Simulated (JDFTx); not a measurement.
**SnS: wannier calculation**

The run: wannier calculation of SnS (F-43m, 2 atoms in the cell). Method and program: Kohn-Sham DFT of a periodic cell, PBE, PseudoDojo-SR-PBE-0.5-standard, no spin polarisation (JDFTx 1.7.0 (patched build)).

The structure derives from a Materials Project entry.

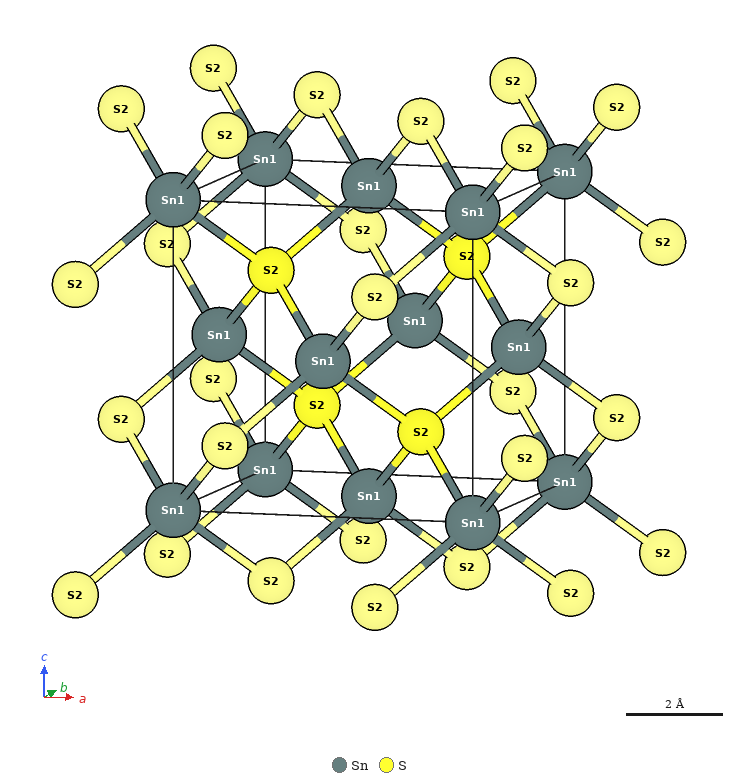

Fig. 1: The structure (ball-and-stick view of the cell 4 times as large as that of the calculation, set on its symmetry axes, seen slightly off an axis; neighbours outside the cell are drawn fainter; atoms are numbered from 1 in the order of the input). Near neighbours in the crystal (not all of them lie inside the picture): Sn has 4 S at 2.83 Å; S has 4 Sn at 2.83 Å.

Input
```
include SnS.lattice
coords-type Lattice
include SnS.ionpos

ion-species pseudo/Sn.upf
ion-species pseudo/S.upf
elec-cutoff 36 288
elec-ex-corr gga-PBE
kpoint-folding 5 5 5
elec-smearing Fermi 0.0018374661
elec-n-bands 16
forces-output-coords Cartesian

wannier-initial-state run.$VAR
wannier-dump-name wannier.$VAR
wannier localizationMeasure FiniteDifference bStart 7 saveWfnsRealSpace no
wannier-minimize nIterations 1000 energyDiffThreshold 1e-6
wannier-center Gaussian 0.2650 0.3378 0.2677 1.2
wannier-center Gaussian 0.1322 0.2619 0.2936 1.2
wannier-center Gaussian 0.2699 0.1373 0.3190 1.2
```

Launched with:
```bash
wannier -c 1 -i wannier.in -o wannier.out
```

Output
```
*************** JDFTx 1.7.0 (patched build) ***************

Input parsed successfully to the following command list (including defaults):
[... the input with its defaults ...]

---------- Setting up symmetries ----------

Found 48 point-group symmetries of the bravais lattice
Found 24 space-group symmetries with basis
Applied RMS atom displacement 0 bohrs to make symmetries exact.

---------- Initializing the Grid ----------
R =
[            0      6.17022      6.17022  ]
[      6.17022            0      6.17022  ]
[      6.17022      6.17022            0  ]
unit cell volume = 469.821
G =
[  -0.509154   0.509154   0.509154  ]
[   0.509154  -0.509154   0.509154  ]
[   0.509154   0.509154  -0.509154  ]
Minimum fftbox size, Smin = [  68  68  68  ]
Chosen fftbox size, S = [  70  70  70  ]

---------- Initializing tighter grid for wavefunction operations ----------
R =
[            0      6.17022      6.17022  ]
[      6.17022            0      6.17022  ]
[      6.17022      6.17022            0  ]
unit cell volume = 469.821
G =
[  -0.509154   0.509154   0.509154  ]
[   0.509154  -0.509154   0.509154  ]
[   0.509154   0.509154  -0.509154  ]
Minimum fftbox size, Smin = [  48  48  48  ]
Chosen fftbox size, S = [  48  48  48  ]

---------- Exchange Correlation functional ----------
Initalized PBE GGA exchange.
Initalized PBE GGA correlation.

---------- Setting up pseudopotentials ----------
Width of ionic core gaussian charges (only for fluid interactions / plotting) set to 0

Reading pseudopotential file 'pseudo/Sn.upf':
  'Sn' pseudopotential, 'PBE' functional
  Generated using ONCVPSP code by D. R. Hamann
  14 valence electrons, 3 orbitals, 6 projectors, 1001 radial grid points, with lMax = 2
    4D    l: 2   occupation: 10.0   eigenvalue: -0.949566
    5S    l: 0   occupation:  2.0   eigenvalue: -0.387678
    5P    l: 1   occupation:  2.0   eigenvalue: -0.135764
  Core radius for overlap checks: 2.33 bohrs.

Reading pseudopotential file 'pseudo/S.upf':
  'S' pseudopotential, 'PBE' functional
  Generated using ONCVPSP code by D. R. Hamann
  6 valence electrons, 2 orbitals, 6 projectors, 1001 radial grid points, with lMax = 2
    3S    l: 0   occupation:  2.0   eigenvalue: -0.634163
    3P    l: 1   occupation:  4.0   eigenvalue: -0.257567
  Core radius for overlap checks: 1.43 bohrs.

Initialized 2 species with 2 total atoms.

Folded 1 k-points by 5x5x5 to 125 k-points.

---------- Setting up k-points, bands, fillings ----------
Adding inversion symmetry to k-mesh for non-inversion-symmetric unit cell.
Reduced to 10 k-points under symmetry.
Computing the number of bands and number of electrons
Reading initial fillings from 'run.fillings'.
nElectrons:  20.000000   nBands: 16   nStates: 10

----- Setting up reduced wavefunction bases (one per k-point) -----
average nbasis = 4843.544 , ideal nbasis = 4847.084

---------- Setting up ewald sum ----------
Optimum gaussian width for ewald sums = 2.802409 bohr.
Real space sum over 1331 unit cells with max indices [  5  5  5  ]
Reciprocal space sum over 2197 terms with max indices [  6  6  6  ]

---------- Allocating electronic variables ----------
Reading eigenvalues from 'run.eigenvals'.
Initializing wave functions:  reading from 'run.wfns'

----- Initializing Supercell corresponding to k-point mesh -----
Lattice vector linear combinations in supercell:
[   5   0   0  ]
[   0   5   0  ]
[   0   0   5  ]
Supercell lattice vectors:
[  0  30.8511  30.8511  ]
[  30.8511  0  30.8511  ]
[  30.8511  30.8511  0  ]

---------- Initializing Wannier Function solver ----------

---------- Initializing supercell grid for Wannier functions ----------
Setting up finite difference formula on k-mesh ... found a 8 neighbour formula.
nbasis = 6375 for k = [   0.000   0.000   0.000  ]

Computing initial overlaps ... done.
WannierMinimize: Iter:   0  Omega:  6.557026521804104e+01  |grad|_K:  6.765e+00
WannierMinimize: Iter:   1  Omega:  5.680515106885393e+01  |grad|_K:  6.974e+00  alpha:  4.366e-01  linmin: -5.609e-02
WannierMinimize: Iter:   2  Omega:  5.085249651982511e+01  |grad|_K:  4.976e+00  alpha:  1.000e+00  linmin: -1.519e-01
WannierMinimize: Iter:   3  Omega:  4.667902254014619e+01  |grad|_K:  2.618e+00  alpha:  1.000e+00  linmin: -1.242e-01
WannierMinimize: Iter:   4  Omega:  4.541977961134134e+01  |grad|_K:  1.196e+00  alpha:  1.000e+00  linmin:  9.330e-02
WannierMinimize: Iter:   5  Omega:  4.516987904555238e+01  |grad|_K:  5.922e-01  alpha:  1.000e+00  linmin: -4.996e-01
WannierMinimize: Iter:   6  Omega:  4.506738625235901e+01  |grad|_K:  2.938e-01  alpha:  1.000e+00  linmin: -3.211e-01
WannierMinimize: Iter:   7  Omega:  4.504365133363459e+01  |grad|_K:  2.419e-01  alpha:  1.000e+00  linmin:  1.311e-01
WannierMinimize: Iter:   8  Omega:  4.503380638405977e+01  |grad|_K:  1.309e-01  alpha:  1.000e+00  linmin: -1.816e-01
WannierMinimize: Iter:   9  Omega:  4.502908068276137e+01  |grad|_K:  1.251e-01  alpha:  1.000e+00  linmin: -5.991e-01
[... 30 further cycles ...]
WannierMinimize: Iter:  40  Omega:  4.485909342972410e+01  |grad|_K:  1.498e-02  alpha:  1.000e+00  linmin:  2.535e-02
WannierMinimize: Iter:  41  Omega:  4.485904981168556e+01  |grad|_K:  1.086e-02  alpha:  1.000e+00  linmin: -2.242e-01
WannierMinimize: Iter:  42  Omega:  4.485890909027771e+01  |grad|_K:  1.197e-02  alpha:  1.000e+00  linmin: -1.274e-01
WannierMinimize: Iter:  43  Omega:  4.485880307766904e+01  |grad|_K:  1.525e-02  alpha:  1.000e+00  linmin: -9.396e-02
WannierMinimize: Iter:  44  Omega:  4.485873006878589e+01  |grad|_K:  1.853e-02  alpha:  4.663e-01  linmin: -2.009e-07
WannierMinimize: Iter:  45  Omega:  4.485866574462596e+01  |grad|_K:  6.029e-03  alpha:  1.000e+00  linmin: -7.194e-02
WannierMinimize: Iter:  46  Omega:  4.485865589334988e+01  |grad|_K:  2.771e-03  alpha:  1.000e+00  linmin: -2.672e-01
WannierMinimize: Iter:  47  Omega:  4.485865412087018e+01  |grad|_K:  2.036e-03  alpha:  1.000e+00  linmin:  1.352e-01
WannierMinimize: Iter:  48  Omega:  4.485865349149351e+01  |grad|_K:  7.700e-04  alpha:  1.000e+00  linmin: -1.871e-01
WannierMinimize: Iter:  49  Omega:  4.485865333116848e+01  |grad|_K:  3.694e-04  alpha:  1.000e+00  linmin: -1.431e-01
WannierMinimize: Converged (|Delta Omega|<1.000000e-06 for 2 iters).

Optimum spread:
	Omega:  4.485865333116848e+01
	OmegaI: 4.230555323102703e+01

Centers in lattice coords:
	[ 0.199323 0.199325 0.247301 ] spread: 14.9529 bohr^2
	[ 0.354049 0.199322 0.247306 ] spread: 14.9529 bohr^2
	[ 0.199325 0.35405 0.247303 ] spread: 14.9528 bohr^2
Dumping 'wannier.mlwfH' ... done. Relative discarded imaginary part: 2.897741e-08
Done!
```

Summary

- outcome: converged
- space group (tolerance 0.01 Å): F-43m (216)
- hardware: 1 thread of Arm Neoverse V1, 24 GiB of memory available, shared host
- wall time: 1.5 s
- peak memory: 0.09 GiB

Notes

Points of doubt noted for this run: coarse mesh; may be a local minimum.
